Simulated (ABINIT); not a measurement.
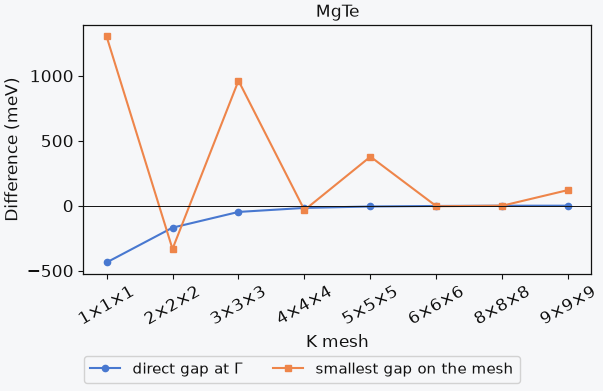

Gaps of rocksalt MgTe, space group Fm-3m, 2 atoms in the primitive cell (cubic a = 5.945 Å) as the k mesh is raised, all else fixed. The plot shows differences from the last run, and for the smallest gap from the finest mesh that holds both band edges. Method: BLYP, HGH LDA semicore, no spin polarisation, no spin-orbit coupling, 1905 eV cutoff (ABINIT 10.8.3 (patched build)).

How well are these gaps converged with the k mesh?

The direct gap at Γ starts −437 meV from the last run and stays within 10 meV of it from 5×5×5 on. The smallest gap needs the band edges (Γ and X) on the mesh. The meshes that have them give 0.326 eV (2×2×2), 0.626 eV (4×4×4), 0.655 eV (6×6×6) and 0.659 eV (8×8×8), the last being the best value; the others give 1.963 eV (1×1×1), 1.622 eV (3×3×3), 1.037 eV (5×5×5) and 0.780 eV (9×9×9).

```csv
k mesh,direct gap at Γ (eV),smallest gap on the mesh (eV)
1×1×1,1.962,1.963
2×2×2,2.230,0.326
3×3×3,2.351,1.622
4×4×4,2.382,0.626
5×5×5,2.393,1.037
6×6×6,2.397,0.655
8×8×8,2.399,0.659
9×9×9,2.399,0.780
```

The potentials were made for another functional. HGH potentials are hard and often keep d shells in the core, so these values are rough. Spin-orbit coupling is left out, which matters for Te. LDA, GGA and most meta-GGA functionals understate gaps. The usual form of MgTe is wurtzite or NiAs-type.

Timing: 8 timed runs behind this (BLYP single point; inputs of 2 atoms) needed 4.5 s to 2.7 min of wall time each (median 39 s), on one thread of Arm Neoverse V1. Launch command: `abinit run.abi > log 2>&1`. The hosts were shared, so the times are rough.
